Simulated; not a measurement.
## Electronic structure of TaSi2 in real space

Input file:

```
crystal:
  lattice:
    - [4.8081318259, 0.0, 0.0]
    - [-2.4040659129, 4.163964306, 0.0]
    - [0.0, 0.0, 6.6210595639]
  atoms:
    - { symbol: Ta, position: [0.5, 0.0, 0.0] }
    - { symbol: Ta, position: [0.5, 0.5, 0.6666666667] }
    - { symbol: Ta, position: [0.0, 0.5, 0.3333333333] }
    - { symbol: Si, position: [0.1592827535, 0.3185655071, 0.0] }
    - { symbol: Si, position: [0.8407172465, 0.1592827535, 0.6666666667] }
    - { symbol: Si, position: [0.6814344929, 0.8407172465, 0.3333333333] }
    - { symbol: Si, position: [0.8407172465, 0.6814344929, 0.0] }
    - { symbol: Si, position: [0.1592827535, 0.8407172465, 0.6666666667] }
    - { symbol: Si, position: [0.3185655071, 0.1592827535, 0.3333333333] }
basis:
  ecutwfc: 420
kpoints:
  mp_grid: { grid: [12, 12, 6] }
hamiltonian:
  xc: pbesol
scf:
  occupations: { method: gaussian, width: 0.1 }
output:
  forces: true
  stress: true
  eigenvalues: true
  write_density: true
  write_potential: true
  elf: true
  volumetric_format: npy
relax:
  adjacent_minimum: "off"
  f_tol: 0.01
  max_steps: 30
  cell: { stress_tol: 0.1, fix: [volume] }
```

Run with:

```sh
dft run input.yaml --threads 2 --pin off --max-ram 5120MiB --backend cpu --events-out ev --progress --plain --runs-dir out
```

Below, planes, directions and counts refer to the conventional cell (a = 4.81 Å, b = 4.81 Å, c = 6.61 Å, α = 90.00°, β = 90.00°, γ = 120.00°).

The fields are those of the run's last geometry, not of the input's.

Space group P6₄22; changed on purpose from its base cell (volume × 1.03, shape and atoms relaxed); computed pressure about −5 GPa in this cell; computed without spin polarisation.

Theory: DFT PBEsol, scalar-relativistic, plane waves, PAW.

Core electrons are frozen (PAW), and the valence fields are smoothed inside the atomic spheres.

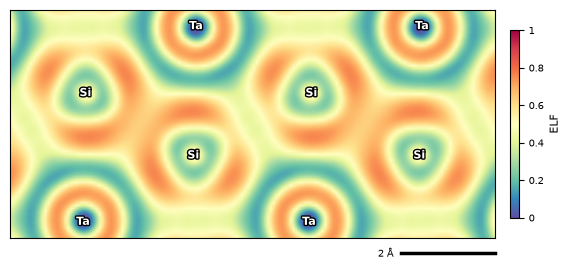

Figure 1. ELF on the (001) plane of the conventional cell.

Interpret the plot.

Answer.
- The section cuts through Ta and Si sites.
- Si–Si (2.65 Å): the ELF peaks at about 0.70 between the atoms.
- Ta–Si (2.75 Å): the ELF peaks at about 0.75 in the valence shell of Si, 0.9 Å from its nucleus, and is about 0.40 at the midpoint.
- Ta–Si (2.84 Å): the ELF peaks at about 0.75 in the valence shell of Si, 1.0 Å from its nucleus, and is about 0.40 at the midpoint.
- The features right at Ta lie inside the PAW spheres, where the map follows smoothed inner orbitals and isn't to be read closely.

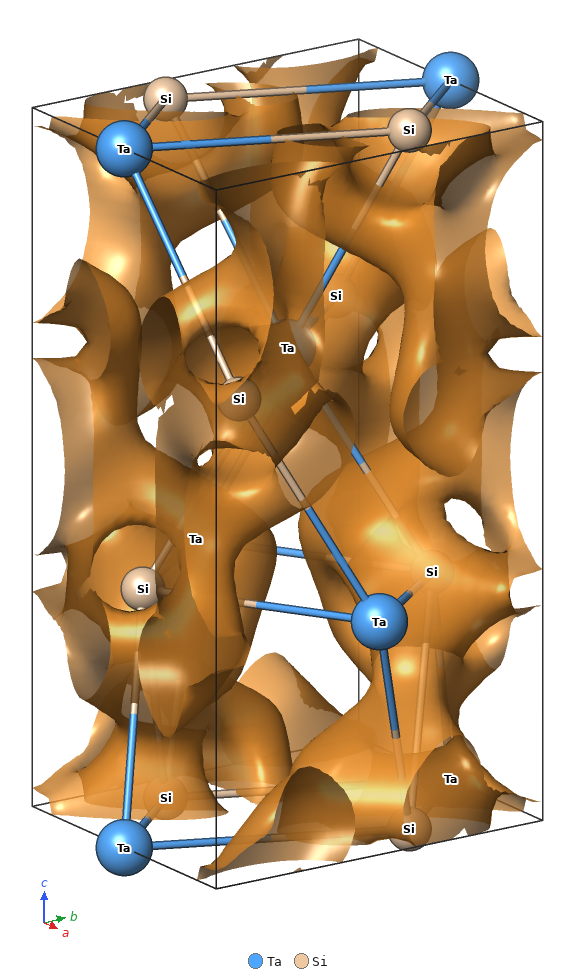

Figure 2. Isosurface of the electron localisation function at 0.6 (orange), seen slightly off an axis. Core shells and regions of very low density are left out. Sticks mark near contacts.

Describe the localisation domains.

Answer. The surface consists of channels that run through the cell in one direction, counted in one cell of 9 atoms. Any copies at cell faces, edges or corners count once.


Si–Si (2.57 Å): the ELF peaks at about 0.75 between the atoms. Ta–Si (2.62 Å): the ELF peaks at about 0.75 in the valence shell of Si, 0.9 Å from its nucleus, and is about 0.40 at the midpoint.

Does the calculation give a band gap?

Answer. It has no gap at the Fermi level in this calculation.

The PBEsol fixed-volume relaxation behind this (9 atoms in its input) took 40 s of wall time on 2 threads of Intel Xeon 6975P-C (Granite Rapids), with a peak memory of 0.64 GiB. The host was shared, and the program was a development build.
